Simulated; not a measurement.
## Mg6O7: single-point calculation (part 2 of 2)

Continued. System: Mg6O7 (slab, 13 atoms in the cell). Method: DFT PBE, scalar-relativistic, plane waves, PAW, no spin polarisation; cutoff 420 eV, 9×9×1 k-mesh, Gaussian smearing of 0.05 eV. The structure derives from an entry of the Crystallography Open Database. It belongs to a series of runs on one base structure; here: repeats removed: -1.

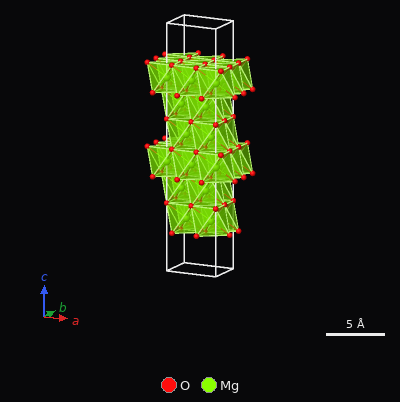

**Figure 1.** The input geometry (polyhedral view of the 2 × 2 repeat of the cell, with the vacuum cut short, seen slightly off an axis; polyhedra are completed across the faces of the cell). An atom can appear more than once, as a periodic image.

## Output, continued
```
--- Forces (eV/Å), atoms counted from 1 ---
  atom   1  O      0.00000000     0.00000000     0.84008544
  atom   2  Mg    -0.00000000     0.00000000    -1.08636253
  atom   3  O      0.00000000    -0.00000000     0.31690926
  atom   4  Mg    -0.00000000     0.00000000    -0.10798426
  atom   5  O      0.00000000     0.00000000     0.05412252
  atom   6  Mg    -0.00000000     0.00000000    -0.02140246
  atom   7  O     -0.00000000    -0.00000000    -0.00001411
  atom   8  Mg     0.00000000    -0.00000000     0.02142983
  atom   9  O     -0.00000000    -0.00000000    -0.05415150
  atom  10  Mg     0.00000000    -0.00000000     0.10799476
  atom  11  O     -0.00000000     0.00000000    -0.31690376
  atom  12  Mg     0.00000000    -0.00000000     1.08654422
  atom  13  O     -0.00000000     0.00000000    -0.84031194
  max |Σ_I F_I| component: 4.45e-5 eV/Å
--- Stress (GPa, compression-positive) ---
       -0.563299      -0.000000      -0.000000
        0.000000      -0.563299       0.000000
       -0.000000       0.000000      -1.081670
  P = ⅓ Tr σ = -0.7361 GPa (-7.361 kbar)
--- Band table (eV; the first three rows and the last of 12) ---
  k-point 0: bands = ["-73.4128", "-73.4091", "-73.3335", "-73.3335", "-72.8918", "-72.8917", "-40.2000", "-40.1640", "-40.1452", "-40.1452", "-40.1412", "-40.1412", "-40.0969", "-40.0947", "-40.0658", "-40.0658", "-40.0657", "-40.0657", "-39.6424", "-39.6423", "-39.6301", "-39.6301", "-39.6300", "-39.6300", "-18.0280", "-17.7901", "-17.4987", "-17.1975", "-16.9706", "-16.1629", "-16.1613", "-5.2476", "-4.6075", "-3.7506", "-2.7803", "-1.8079", "-1.5757", "-1.5757", "-1.4259", "-1.4259", "-1.2594", "-1.2594", "-1.1021", "-1.1021", "-1.0269", "-1.0269", "-0.8123", "-0.6472", "-0.1292", "-0.1292", "-0.1290", "-0.1290", "3.8459", "4.7018", "5.6035", "6.3230", "6.6598", "8.0695", "8.0705", "9.3255", "9.5912", "10.3052", "11.1936", "11.3232"]
  k-point 1: bands = ["-73.4122", "-73.4086", "-73.3329", "-73.3329", "-72.8913", "-72.8912", "-40.1976", "-40.1648", "-40.1506", "-40.1479", "-40.1471", "-40.1423", "-40.0955", "-40.0940", "-40.0723", "-40.0722", "-40.0673", "-40.0672", "-39.6411", "-39.6410", "-39.6367", "-39.6366", "-39.6316", "-39.6315", "-17.9183", "-17.6896", "-17.4118", "-17.1280", "-16.9204", "-16.1098", "-16.1087", "-5.0972", "-4.5088", "-3.7376", "-2.9012", "-2.1548", "-1.9982", "-1.7978", "-1.7353", "-1.6636", "-1.5307", "-1.5118", "-1.3423", "-1.2761", "-1.1821", "-1.1046", "-0.6984", "-0.6704", "-0.4477", "-0.4299", "-0.1886", "-0.1885", "4.4659", "5.2226", "6.0742", "6.8098", "7.1970", "8.4495", "8.4537", "9.5952", "9.8399", "10.5338", "11.0182", "11.1070"]
  k-point 2: bands = ["-73.4104", "-73.4074", "-73.3315", "-73.3314", "-72.8898", "-72.8897", "-40.1917", "-40.1742", "-40.1645", "-40.1563", "-40.1518", "-40.1454", "-40.0930", "-40.0925", "-40.0884", "-40.0879", "-40.0710", "-40.0710", "-39.6534", "-39.6533", "-39.6380", "-39.6379", "-39.6354", "-39.6352", "-17.6218", "-17.4205", "-17.1830", "-16.9489", "-16.7953", "-15.9714", "-15.9710", "-4.7028", "-4.3216", "-3.8927", "-3.4647", "-3.0879", "-2.9460", "-2.7985", "-2.3628", "-1.8939", "-1.8740", "-1.7182", "-1.5431", "-1.5196", "-1.3771", "-1.2950", "-1.1779", "-1.1561", "-0.6192", "-0.6029", "-0.3347", "-0.3347", "5.6923", "6.2994", "7.0488", "7.7996", "8.3058", "9.2939", "9.3099", "10.1660", "10.2969", "10.5325", "10.7837", "10.9673"]
  k-point 11: bands = ["-73.4054", "-73.4053", "-73.3280", "-73.3279", "-72.8863", "-72.8862", "-40.1900", "-40.1875", "-40.1875", "-40.1763", "-40.1617", "-40.1617", "-40.1044", "-40.1043", "-40.1032", "-40.1031", "-40.0864", "-40.0862", "-39.6690", "-39.6688", "-39.6688", "-39.6687", "-39.6306", "-39.6305", "-16.6879", "-16.6634", "-16.6633", "-16.5311", "-16.5310", "-15.6057", "-15.6057", "-4.3529", "-4.3529", "-4.3423", "-4.0863", "-3.9681", "-3.9680", "-3.6010", "-3.6010", "-3.5842", "-3.3607", "-2.6301", "-2.6300", "-2.1604", "-2.1604", "-2.0923", "-1.7654", "-1.7654", "-1.4188", "-1.4188", "-0.5712", "-0.5697", "9.2351", "9.2751", "9.2751", "9.6835", "9.6836", "10.3414", "10.3689", "10.8463", "10.8648", "10.8648", "11.2163", "11.2163"]
```

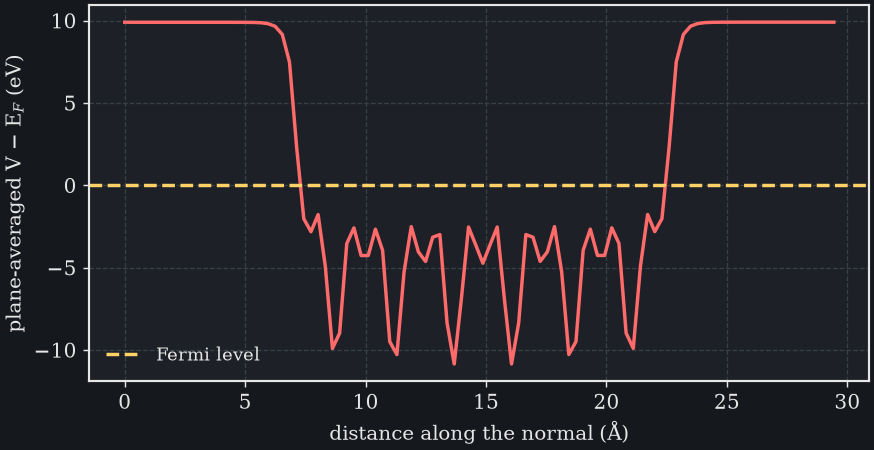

**Figure 2.** Plane average of the electrostatic potential energy of an electron across the cell, from the Fermi level. The vacuum level lies 9.92 eV above the Fermi level.

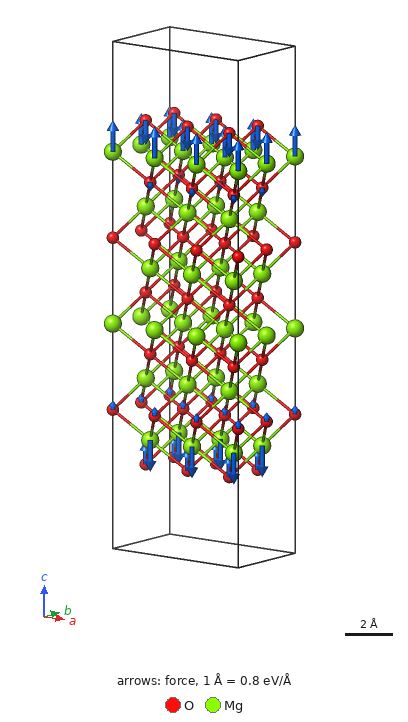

**Figure 3.** Forces on the atoms as blue arrows (ball-and-stick view of the 3 × 2 repeat of the cell, with the vacuum cut short, seen slightly off an axis); the smallest are left out. The largest act on Mg2, Mg12 (1.09 eV/Å); O1, O13 (0.84 eV/Å). Atoms are counted from 1 in the order of the input and aren't labelled in the picture. The geometry is not a stationary point of this energy.

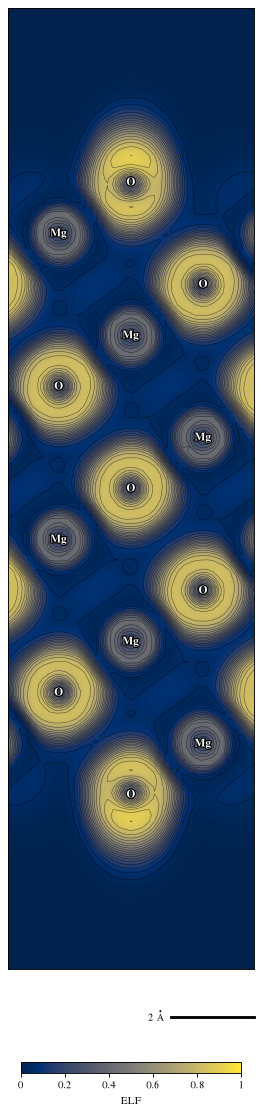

**Figure 4.** ELF on the (110) plane of the calculation cell, a cut from vacuum to vacuum. Mg–O (2.13 Å): the ELF is about 0.30 at the midpoint; no shared pair; the contact is polar. The fields are those of the smooth PAW valence density.

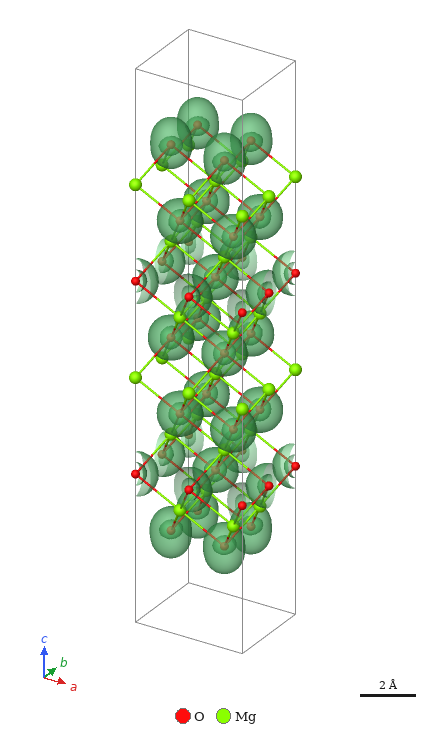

**Figure 5.** Isosurface of the electron localisation function at 0.75 (green), seen slightly off an axis. Core shells and regions of very low density are left out. Sticks mark near contacts. Along the contacts the grid gives the following. Mg–O (2.13 Å): the ELF is about 0.35 at the midpoint (no shared pair; the contact is polar).

This output came from the following input.

## Input
```yaml
crystal:
  lattice:
    - [3.007923219, 0.0, 0.0]
    - [-1.5039616095, 2.6049379203, 0.0]
    - [0.0, 0.0, 29.7357541439]
  atoms:
    - { symbol: O, position: [0.3333333333, 0.6666666667, 0.2522216172] }
    - { symbol: Mg, position: [0.6666666667, 0.3333333333, 0.2935180144] }
    - { symbol: O, position: [0.0, 0.0, 0.3348144115] }
    - { symbol: Mg, position: [0.3333333333, 0.6666666667, 0.3761108086] }
    - { symbol: O, position: [0.6666666667, 0.3333333333, 0.4174072057] }
    - { symbol: Mg, position: [0.0, 0.0, 0.4587036029] }
    - { symbol: O, position: [0.3333333333, 0.6666666667, 0.5] }
    - { symbol: Mg, position: [0.6666666667, 0.3333333333, 0.5412963971] }
    - { symbol: O, position: [0.0, 0.0, 0.5825927943] }
    - { symbol: Mg, position: [0.3333333333, 0.6666666667, 0.6238891914] }
    - { symbol: O, position: [0.6666666667, 0.3333333333, 0.6651855885] }
    - { symbol: Mg, position: [0.0, 0.0, 0.7064819856] }
    - { symbol: O, position: [0.3333333333, 0.6666666667, 0.7477783828] }
basis:
  ecutwfc: 420
kpoints:
  mp_grid: { grid: [9, 9, 1] }
hamiltonian:
  xc: pbe
scf:
  occupations: { method: gaussian, width: 0.05 }
output:
  forces: true
  stress: true
  eigenvalues: true
  write_density: true
  write_potential: true
  elf: true
  volumetric_format: npy
efield:
  axis: 3
  dipole_correction: true
  ramp_width: 0.04
```

Launch command:
```bash
dft run input.yaml --threads 1 --pin off --max-ram 2560MiB --backend cpu --events-out ev --progress --plain --runs-dir out
```

## Key numbers

| quantity | value |
| --- | --- |
| outcome | converged |
| electrons treated | 102 |
| free energy | −15525.5619 eV |
| work function, top face | 9.92 eV |
| work function, bottom face | 9.91 eV |
| Fermi energy | −0.540 eV |
| gap on the k-point mesh | none (metallic) |
| work function (upper face) | 9.92 eV |
| largest force (length of the vector) | 1.087 eV/Å |
| hardware | 1 thread of Arm Neoverse V2, 24 GiB of memory available, shared host |
| wall time | 34 s |
| peak memory | 0.45 GiB |

The program warns: the exchange-correlation potential is rough where the density is thin.
